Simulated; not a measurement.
Take the following structure.

```cif
data_structure
_symmetry_space_group_name_H-M 'P 1'
_symmetry_Int_Tables_number 1
_cell_length_a 3.7085
_cell_length_b 3.7085
_cell_length_c 18.9862
_cell_angle_alpha 90.000
_cell_angle_beta 90.000
_cell_angle_gamma 90.000
_cell_volume 261.12
loop_
_atom_site_label
_atom_site_type_symbol
_atom_site_fract_x
_atom_site_fract_y
_atom_site_fract_z
_atom_site_occupancy
Hf1 Hf 0.00000 0.00000 0.41013 1
Hf2 Hf 0.50000 0.50000 0.08987 1
Hf3 Hf 0.00000 0.00000 0.00000 1
Te1 Te 0.50000 0.50000 0.33936 1
Te2 Te 0.00000 0.00000 0.16064 1
Hf4 Hf 0.50000 0.50000 0.91013 1
Hf5 Hf 0.00000 0.00000 0.58987 1
Hf6 Hf 0.50000 0.50000 0.50000 1
Te3 Te 0.00000 0.00000 0.83936 1
Te4 Te 0.50000 0.50000 0.66064 1
```

> What would you see if this were drawn?

The material is Hf₃Te₂. Symmetry: I4/mmm (No. 139), body-centred tetragonal lattice. Content of the cell: 6 Hf, 4 Te (Z = 2). Te is linked to five Hf at 2.95 to 3.05 Å. Hf takes two kinds of site: 4e with four Te and four Hf in a distorted cubic arrangement (2.95 Å to Te, 3.13 Å to Hf); 2a with eight Hf and two Te (3.13 Å to Hf, 3.05 Å to Te). Some metal-metal contacts may not be counted. The contacts within bonding distance build Hf3Te2 layers parallel to (001).

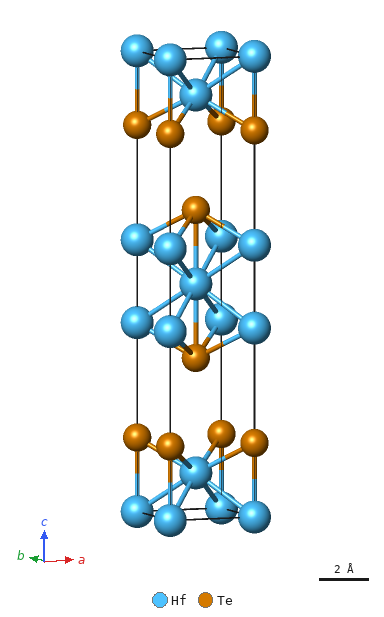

Shown here is a ball-and-stick view of the crystal, taken slightly off an axis. The outline marks the conventional unit cell. Colours: hafnium blue, tellurium orange.

It derives from a structure listed in the Materials Project. What is shown is the relaxed result from DFT PBE, scalar-relativistic, plane waves, PAW.

The PBE cell relaxation behind this (5 atoms in its input) needed 16 min of wall time on one thread of Arm Neoverse V1, with a peak memory of 1.4 GiB. Command: `dft run input.yaml --threads 1 --pin off --max-ram 2560MiB --backend cpu --events-out ev --progress --plain --runs-dir out`. The host was shared with other jobs. The program was a development build.
